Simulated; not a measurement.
**Single-point calculation, with input and output: CdHg₂**

CdHg₂ (I4/mmm, 3 atoms in the cell), computed with DFT PBE, scalar-relativistic, plane waves, PAW, spin-polarised.

The structure derives from a Materials Project entry. It belongs to a series of runs on one base structure; here: input drawn at random. Figures and captions count atoms from 1; the log counts them from 0 in places.

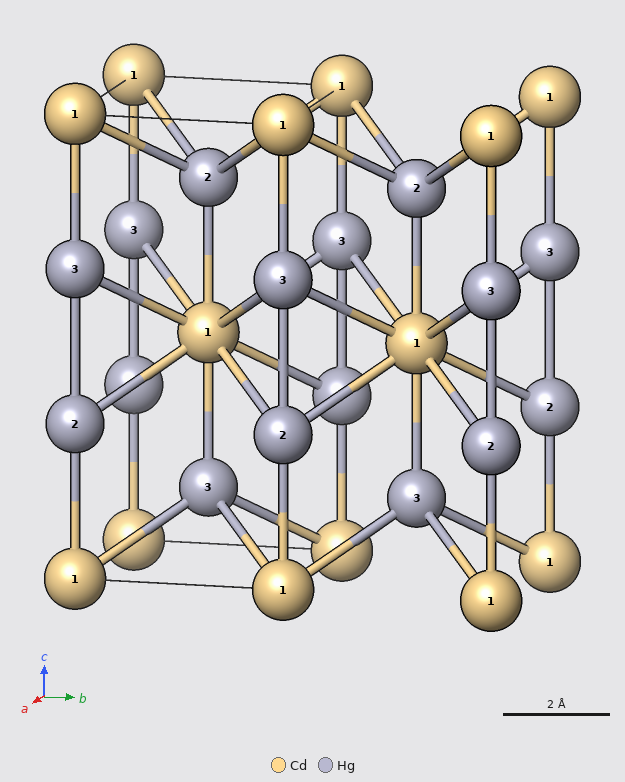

*The structure (ball-and-stick view of the cell 2 times as large as that of the calculation, set on its symmetry axes, repeated 1 × 2 × 1, seen slightly off an axis; atoms are numbered from 1 in the order of the input).*

The input:
```yaml
crystal:
  lattice:
    - [-2.052865, 2.052865, 4.492229]
    - [2.052865, -2.052865, 4.492229]
    - [2.052865, 2.052865, -4.492229]
  atoms:
    - { symbol: Cd, position: [0.0, 0.0, 0.0] }
    - { symbol: Hg, position: [0.333281, 0.333281, 0.0] }
    - { symbol: Hg, position: [0.666719, 0.666719, 0.0], spin: 3.0 }
basis:
  ecutwfc: "12 Ha"
kpoints:
  mp_grid: { grid: [4, 4, 4] }
hamiltonian:
  xc: pbe
scf:
  occupations: { method: methfessel_paxton }
  lower_state_search: "off"
  convergence: { dr2_threshold: "1e-4 eV" }
output:
  forces: true
  stress: true
  eigenvalues: true
  populations: true
magnetization:
  spin_polarized: true
```

Command:
```bash
dft run input.yaml --threads 1 --pin off --max-ram 1331MiB --backend cpu --events-out ev --progress --plain --runs-dir out
```

Output:
```
Warning: basis.ecutwfc = 326.536634951856 eV is below the records' recommended 420 eV, and the density's cutoff is lower with it unless basis.ecutrho_ratio is high enough to keep the records' density cutoff: compare with a run at a higher cutoff
Warning: scf.convergence.dr2_threshold = 1e-4 eV is looser than this run's default, which is 1e-7 eV or tighter. The error in the forces grows as the threshold's square root, so leave the key out unless less accurate forces are enough
Warning: output.stress: scf.convergence.dr2_threshold = 1e-4 eV is looser than the 3e-10 eV advised for a printed stress (1e-10 eV for each atom of the cell: 3). What an SCF threshold leaves in a stress goes as its square root, and in the free energy as the threshold itself, and one threshold admits the most on a small cell: of the crystals measured, under no hybrid functional and no lock of the moments, on runs that ended without the residual-converged pass, on stresses that held no estimate of that error, the worst erred by over 100 MPa in a component at 1e-7 eV an atom and by under 5 at 1e-10. Set scf.convergence.dr2_threshold to 3e-10 eV or tighter. The threshold is an SCF's pass mark: one that does not reach it within its budget of iterations ends unconverged, or closes short of it on a stop that the run arms, and scf.convergence.dr2_threshold's page says what that costs each kind of run
Engine: dft, x86_64-unknown-linux-gnu
Pseudopotentials: kind: paw
Pseudopotential: Cd, paw, valence charge 20, recommended cutoff 420 eV (normal), Cd.paw
Pseudopotential: Hg, paw, valence charge 20, recommended cutoff 420 eV (normal), Hg.paw
Functional definition: PBE
  parameter kappa = 0.804
  parameter beta = 0.06672455060314922
  exchange = pbe_x(kappa = kappa, mu = beta*pi^2/3)
  correlation = pbe_c(beta = beta)
Crystal: 3 atoms, lattice volume = 75.726 Å³
Basis set: ecut = 326.536634951856 eV, 1001 PW (Γ), exchange–correlation on 64×64×64 points (8 copies of the dense FFT grid, shifted against one another)
Bands: 38, of which v1, the nominal top of the filled ones, is band 30 counted from 1 (29 counted from 0)
Symmetry: 8 space group operations
Space group: I4mm (ITA 107), of the structure as read, at distance tolerance 4.2e-5 Å
Magnetic group: BNS 107.227 (UNI 887), of the structure as read, at distance tolerance 4.2e-5 Å
k-points: 13 of 64 (time reversal used)
Non-local potential: Cd, projectors of the file, l = 0: 3, l = 1: 2, l = 2: 2, l = 3: 1
Non-local potential: Hg, projectors of the file, l = 0: 3, l = 1: 2, l = 2: 2, l = 3: 1
PAW form: soft (Blöchl's): semilocal exchange-correlation on the pseudo side does not see the compensation charge
PAW one-centre angular grid: Cd, 590 points (default); XC on 64 Gauss nodes
PAW one-centre angular grid: Hg, 590 points (default); XC on 64 Gauss nodes
Initial density: superposition of atomic densities (chi_scale 0.1, normalization cell)
Starting moments: Σ|m| = 3 μB on 1 of 3 sites
Initial wavefunctions: pseudopotential atomic-orbital guess
Functional: x = pbe(κ = 0.804, μ = 0.2195149727645171), c = pbe(β = 0.06672455060314922)
iter 1 solved again at ethr=8.70e-4 eV; its pass at ethr=3.10e-3 eV (dr2=5.22e-1 eV) is discarded
SCF iter   1: F=—  HF=-35880.235651 eV  |F-HF|=—  |Δ(HF+E_count)|=         —  Δρ=9.26e-2 (↑9.26e-2 ↓8.01e-2)  dr2=5.23e-1  dr2_m=5.11e0  M=0.171 μB ∫|m|=0.189 μB  β_m=0.30  ethr=8.70e-4  ⟨swp⟩=1.1  Hψ=4960  notcnv=0
preconditioner: auto → Kerker (q_TF=auto, 2.624 Å⁻¹)  [metal: Δε(μ)=0.034 eV  Ē_g=12.342 eV  σ=0.100 eV  W_gap=0.27  n_scr=30 (ndim 8)  ℏωp=25.6 eV  f_vac=0.000  D(μ)=1.76/eV (n_scr^D=10)]
spin=Collinear: Kerker preconditioning applied to the charge; magnetization (m = ρ↑ − ρ↓) channel mixes plain (no charge-response kernel on spin).
SCF iter   2: F=—  HF=-35880.750386 eV  |F-HF|=—  |Δ(HF+E_count)|=   5.15e-1  S|Δr|=    0.00e0  Δρ=6.60e-2 (↑6.60e-2 ↓5.79e-2)  dr2=2.77e-1  dr2_m=2.63e0  M=0.104 μB ∫|m|=0.133 μB  β_m=0.30  ethr=8.70e-4  ⟨swp⟩=1.5  Hψ=1085  notcnv=0
SCF iter   3: F=—  HF=-35880.984300 eV  |F-HF|=—  |Δ(HF+E_count)|=   2.34e-1  S|Δr|=    0.00e0  Δρ=4.51e-2 (↑4.34e-2 ↓4.51e-2)  dr2=2.15e-2  dr2_m=1.35e0  M=0.072 μB ∫|m|=0.094 μB  β_m=0.30  ethr=4.61e-4  ⟨swp⟩=2.0  Hψ=1689  notcnv=0  defer=33
SCF iter   4: F=—  HF=-35881.142060 eV  |F-HF|=—  |Δ(HF+E_count)|=   1.58e-1  S|Δr|=    0.00e0  Δρ=3.19e-2 (↑3.15e-2 ↓3.19e-2)  dr2=4.68e-3  dr2_m=6.95e-1  M=0.046 μB ∫|m|=0.070 μB  β_m=0.30  ethr=3.58e-5  ⟨swp⟩=2.4  Hψ=1721  notcnv=0  defer=33
SCF iter   5: F=—  HF=-35881.221294 eV  |F-HF|=—  |Δ(HF+E_count)|=   7.92e-2  S|Δr|=    0.00e0  Δρ=2.27e-2 (↑2.26e-2 ↓2.27e-2)  dr2=9.40e-4  dr2_m=3.56e-1  M=0.032 μB ∫|m|=0.052 μB  β_m=0.30  ethr=7.79e-6  ⟨swp⟩=2.2  Hψ=1366  notcnv=0  defer=33
SCF iter   6: F=—  HF=-35881.261130 eV  |F-HF|=—  |Δ(HF+E_count)|=   3.98e-2  S|Δr|=    0.00e0  Δρ=1.63e-2 (↑1.63e-2 ↓1.62e-2)  dr2=1.85e-4  dr2_m=1.83e-1  M=0.022 μB ∫|m|=0.039 μB  β_m=0.30  ethr=1.57e-6  ⟨swp⟩=2.3  Hψ=1655  notcnv=0  defer=33
SCF iter   7: F=—  HF=-35881.281521 eV  |F-HF|=—  |Δ(HF+E_count)|=   2.04e-2  S|Δr|=    0.00e0  Δρ=1.17e-2 (↑1.17e-2 ↓1.16e-2)  dr2=9.29e-5  dr2_m=9.36e-2  M=0.016 μB ∫|m|=0.029 μB  β_m=0.30  ethr=3.08e-7  ⟨swp⟩=2.0  Hψ=1521  notcnv=0  defer=34
Mixer restart at iter 7: flushing history
spin-set hold released at iteration 7 (site moments contracting): the magnetisation degrees of freedom join the quasi-Newton model from the next iteration; the mixer history was flushed
SCF iter   8: F=—  HF=-35881.291922 eV  |F-HF|=—  |Δ(HF+E_count)|=   1.04e-2  S|Δr|=    0.00e0  Δρ=8.35e-3 (↑8.35e-3 ↓8.28e-3)  dr2=6.25e-5  dr2_m=4.80e-2  M=0.011 μB ∫|m|=0.022 μB  β_m=0.65  ethr=1.55e-7  ⟨swp⟩=2.1  Hψ=1499  notcnv=0  defer=38
SCF iter   9: F=—  HF=-35881.302822 eV  |F-HF|=—  |Δ(HF+E_count)|=   1.09e-2  S|Δr|=    0.00e0  Δρ=6.94e-5 (↑6.94e-5 ↓4.81e-5)  dr2=1.05e-5  dr2_m=1.43e-6  M=0.000 μB ∫|m|=0.002 μB  β_m=0.82  ethr=1.04e-7  ⟨swp⟩=3.0  Hψ=1905  notcnv=0  defer=38
iter 10 did not close the SCF: its close was put off for a magnetic moment that had not settled (scf_convergence_deferred on its scf_iter line)
SCF iter  10: F=-35881.302826 eV  HF=-35881.302827 eV  |F-HF|=4.39e-7  |Δ(HF+E_count)|=   4.81e-6  S|Δr|=    0.00e0  Δρ=3.39e-5 (↑3.39e-5 ↓2.39e-5)  dr2=4.50e-6  dr2_m=1.77e-7  M=0.000 μB ∫|m|=0.001 μB  β_m=0.91  ethr=1.74e-8  ⟨swp⟩=7.5  Hψ=3469  notcnv=0
iter 11 did not close the SCF: its close was put off for a magnetic moment that had not settled (scf_convergence_deferred on its scf_iter line)
SCF iter  11: F=-35881.302828 eV  HF=-35881.302828 eV  |F-HF|=5.90e-8  |Δ(HF+E_count)|=   7.95e-7  S|Δr|=    0.00e0  Δρ=9.19e-6 (↑6.34e-6 ↓9.19e-6)  dr2=3.25e-7  dr2_m=1.22e-8  M=-0.000 μB ∫|m|=0.000 μB  β_m=0.96  ethr=7.49e-9  ⟨swp⟩=2.2  Hψ=2718  notcnv=0
iter 12 did not close the SCF: its close was put off for a magnetic moment that had not settled (scf_convergence_deferred on its scf_iter line)
SCF iter  12: F=-35881.302828 eV  HF=-35881.302828 eV  |F-HF|=2.44e-9  |Δ(HF+E_count)|=   2.07e-8  S|Δr|=    0.00e0  Δρ=2.93e-6 (↑2.93e-6 ↓2.56e-6)  dr2=1.51e-8  dr2_m=2.31e-9  M=-0.000 μB ∫|m|=0.000 μB  β_m=0.96  ethr=5.41e-10  ⟨swp⟩=1.0  Hψ=2360  notcnv=0
iter 13 did not close the SCF: its close was put off for a magnetic moment that had not settled (scf_convergence_deferred on its scf_iter line)
SCF iter  13: F=-35881.302828 eV  HF=-35881.302828 eV  |F-HF|=3.35e-10  |Δ(HF+E_count)|=   5.47e-9  S|Δr|=    0.00e0  Δρ=1.21e-6 (↑8.78e-7 ↓1.21e-6)  dr2=1.97e-9  dr2_m=2.70e-10  M=-0.000 μB ∫|m|=0.000 μB  β_m=0.98  ethr=2.52e-11  ⟨swp⟩=1.1  Hψ=2737  notcnv=0
SCF iter  14: F=-35881.302828 eV  HF=-35881.302828 eV  |F-HF|=2.91e-11  |Δ(HF+E_count)|=   1.11e-9  S|Δr|=    0.00e0  Δρ=3.32e-7 (↑3.32e-7 ↓2.51e-7)  dr2=2.90e-10  dr2_m=1.19e-11  M=-0.000 μB ∫|m|=0.000 μB  ethr=3.28e-12  ⟨swp⟩=1.1  Hψ=2732  notcnv=0
WARN: the starting moments were not kept: the SCF closed with an absolute magnetisation of 6.9e-6 μB, where they sum to 3 μB in size (1 site). That is at most 0.1 of that sum. Measured as dr2_m measures the in/out step, that magnetisation stands 2.5e-12 eV from none, at or under the dr2_threshold of 1.0e-4 eV: it is no larger than a step whose dr2_m would equal this threshold. The system may hold no moment; this SCF shows only that its start led to no more than that. To try another start: raise the starting moments (crystal.atoms[].spin, magnetization.per_species, magnetization.initial_magnetization, or on a non-collinear deck that types none of these the spinor_matrix: blocks that start its atoms; where the total moment is fixed, keep their sum and leave initial_magnetization as it is; typed ones take the place of any that the run laid by itself, positive ones on a crystal's lanthanoids without a Hubbard term where scf.initial_density.shell_occupations: [] is typed) or, if the notice of its spin-set hold's release reads "site moments contracting" or "site moments show no strong build", lengthen the hold (scf.mixing.spin_hold: { on: { confirm: 4 } }). Each may lead to a state that holds a moment. A second SCF, from the converged charge density, with the starting moments and any scf.initial_density.shell_occupations laid on it anew, would have followed, and was not run: the deck does not ask for one (magnetization.retry_lost_moments is false, the default). To let it run, set magnetization.retry_lost_moments: true and run the deck again, where that key's refused combinations let it; where memory then withholds it, that run's warning says so.
SCF 1 converged in 14 iterations: F = -35881.302828 eV  dr2 = 2.90e-10
  greatest PAW one-centre occupation: 1.000 electrons in one spin orbital (limit 2), on the Hg atom at site 2 (counted from 0), in its partial waves of l = 0
```

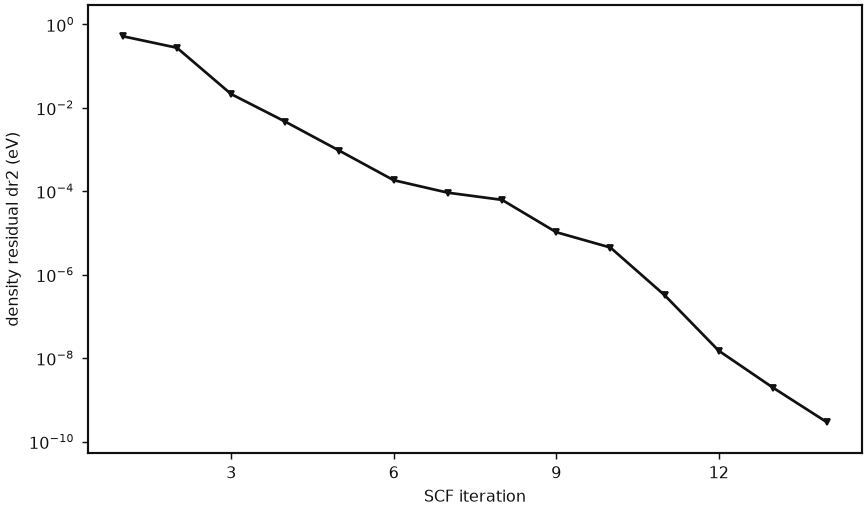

*Convergence of the self-consistent field: density residual dr2 against the SCF iteration.*

The residual falls at every step.

```
this state was not tested for a lower state beside it, because cold or Methfessel-Paxton smearing, or corrected tetrahedra, fill the levels in a way that the test cannot read (fill_not_monotonic; see scf.lower_state_search)
SCF converged after 14 iterations
Magnetization: -0.0000 μB (30.0000 up, 30.0000 down)
Absolute magnetization: 0.0000 μB (∫|ρ↑−ρ↓|, with the PAW one-centre terms)
Spin contamination: 0.0000 ħ² per cell (⟨S²⟩ above its minimum at these occupations)
Per-site moments (μB) at R_I (Å): [(-1.3454391757543826e-6, 1.235169023012925), (-6.912596070445564e-8, 1.235169023012925), (-1.0865409954088467e-7, 1.235169023012925)]
Free energy (F): -35881.302828 eV
Harris-Foulkes:  -35881.302828 eV  (|F-HF|=2.91e-11)
Internal energy: -35881.303949 eV  (E = F + TS)
E sigma→0 (E₀):  -35881.303108 eV
Entropy (-TS):   0.001121 eV (0.374 meV/atom)
Fermi energy:    13.011391 eV
--- Per-component energies (eV) ---
  E_band       = -1266.381544
  E_kinetic    = 1713.772380
  E_local      = -8459.882261  (includes V_loc(G=0)·N_el)
  E_nonlocal   = 174.840138
  E_hartree    = 3737.636298
  E_xc         = -618.066882
  E_vxc        = -746.769574  (∫ρ·V_xc dr)
  E_paw        = -23971.482128  (= ΣΔE_a)
  E_vpaw       = -1423.619814  (= ΣTr[D̂ρ^β])
  E_aug_tail   = 0.004676  (compensation charges beyond the density's cutoff)
  E_ewald      = -8458.126171
  E_smearing   = 0.001121  (= −TS)
  E_closure    = 0.000000  (closes the sum)
  Σ components = -35881.302828   (vs F -35881.302828, Δ=0.00e0)
--- Forces (eV/Å), atoms counted from 1 ---
  atom   1  Cd    -0.00000000     0.00000000    -0.00000009
  atom   2  Hg    -0.00000000     0.00000000    -0.15581594
  atom   3  Hg     0.00000000    -0.00000000     0.15581600
  max |Σ_I F_I| component: 2.54e-8 eV/Å
--- Stress (GPa, compression-positive) ---
       -1.629298      -0.000000       0.000000
       -0.000000      -1.629298      -0.000000
        0.000000      -0.000000       1.111898
  P = ⅓ Tr σ = -0.7156 GPa (-7.156 kbar)
--- Band table (eV; the first three rows and the last of 26) ---
  k-point 0 ↑: bands = ["-101.8558", "-101.8546", "-89.6327", "-50.6927", "-50.6927", "-50.6670", "-50.3145", "-50.2848", "-50.2806", "-50.2806", "-50.2721", "-50.2721", "4.2835", "4.3750", "4.3931", "4.5052", "4.5052", "4.6941", "5.8603", "5.9307", "6.1070", "6.1670", "6.1707", "6.1707", "6.3772", "6.3772", "6.5931", "6.8651", "13.4514", "14.1329", "16.3851", "16.5260", "17.5178", "17.5178", "17.6935", "17.6935", "20.6693", "21.6272"]
  k-point 1 ↑: bands = ["-101.8557", "-101.8547", "-89.6327", "-50.6929", "-50.6928", "-50.6669", "-50.3136", "-50.2869", "-50.2816", "-50.2777", "-50.2742", "-50.2718", "4.2121", "4.3650", "4.4027", "4.4567", "4.4887", "5.3695", "5.9464", "6.0661", "6.1013", "6.1213", "6.2843", "6.3788", "6.4166", "6.5822", "6.6962", "6.9533", "12.2509", "13.0493", "15.3276", "15.4208", "15.5233", "15.5458", "17.3253", "22.4483", "22.6981", "24.5046"]
  k-point 2 ↑: bands = ["-101.8555", "-101.8549", "-89.6327", "-50.6931", "-50.6930", "-50.6668", "-50.3121", "-50.2872", "-50.2839", "-50.2821", "-50.2713", "-50.2694", "4.1366", "4.3862", "4.3969", "4.4319", "4.6222", "5.6589", "5.8056", "5.9776", "5.9902", "6.0543", "6.2291", "6.5296", "6.5831", "6.6992", "6.8278", "9.9097", "11.0795", "11.2490", "12.1486", "13.9679", "14.2386", "18.3522", "18.4043", "20.1752", "20.6033", "26.6431"]
  k-point 12 ↓: bands = ["-101.8553", "-101.8551", "-89.6327", "-50.6928", "-50.6928", "-50.6666", "-50.3099", "-50.2896", "-50.2824", "-50.2824", "-50.2702", "-50.2702", "4.0826", "4.3095", "4.4553", "4.4679", "4.4679", "5.7336", "5.9083", "5.9632", "5.9632", "5.9965", "6.0446", "6.6220", "6.8091", "6.8091", "6.9003", "7.2952", "7.4244", "14.4273", "14.6043", "14.6043", "20.0826", "22.3605", "22.6178", "22.9014", "23.7504", "23.7504"]
--- Löwdin populations: 3 sites ---
  site symbol       q [e]    m [muB]
     0     Cd     19.5269    -0.0000
     1     Hg     19.6959    -0.0000
     2     Hg     19.6959    -0.0000
  spilling = 0.018022 (of n_electrons = 60.000000)
```

File populations.tsv:
```
# site	symbol	l	j	q_up	q_dn
# orbitals = lowdin
# n_electrons = 60.000000
# spilling = 0.018022
0	Cd	0_4S	-	0.999822	0.999822
0	Cd	0_5S	-	0.769036	0.769039
0	Cd	1_4P	-	2.999928	2.999928
0	Cd	2_4D	-	4.994649	4.994649
1	Hg	0_5S	-	0.999528	0.999528
1	Hg	0_6S	-	0.864784	0.864784
1	Hg	1_5P	-	2.999834	2.999834
1	Hg	2_5D	-	4.983808	4.983808
2	Hg	0_5S	-	0.999528	0.999528
2	Hg	0_6S	-	0.864783	0.864784
2	Hg	1_5P	-	2.999834	2.999834
2	Hg	2_5D	-	4.983808	4.983808
```

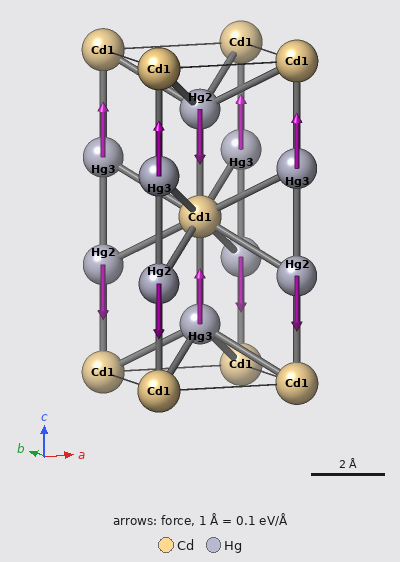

*Forces on the atoms as pink arrows (ball-and-stick view of the cell 2 times as large as that of the calculation, set on its symmetry axes, seen slightly off an axis; atoms are numbered from 1 in the order of the input).*

The largest act on Hg2, Hg3 (0.16 eV/Å). 

Key numbers:

| quantity | value |
| --- | --- |
| outcome | converged |
| space group (tolerance 0.01 Å) | I4/mmm (139) |
| electrons treated | 60 |
| free energy | −35881.3028 eV |
| Fermi energy | 13.011 eV |
| gap on the k-point mesh | none (metallic) |
| net moment of the cell | 0.00 μB |
| integrated absolute moment | 0.00 μB |
| pressure | −0.72 GPa |
| largest force (length of the vector) | 0.156 eV/Å |
| hardware | 1 thread of an x86-64 CPU, shared host |
| wall time | 14 s |
| peak memory | 0.37 GiB |

The k-point mesh is coarse (a preliminary or cheap run), so energies and forces are approximate. Warnings of the run: the cutoff is below the recommended one; the SCF threshold is loose for the printed forces; some starting moments were not kept; the state was not tested for a lower one; the SCF threshold is looser than advised for the printed stress. Spin–orbit coupling is left out, which matters for Hg.
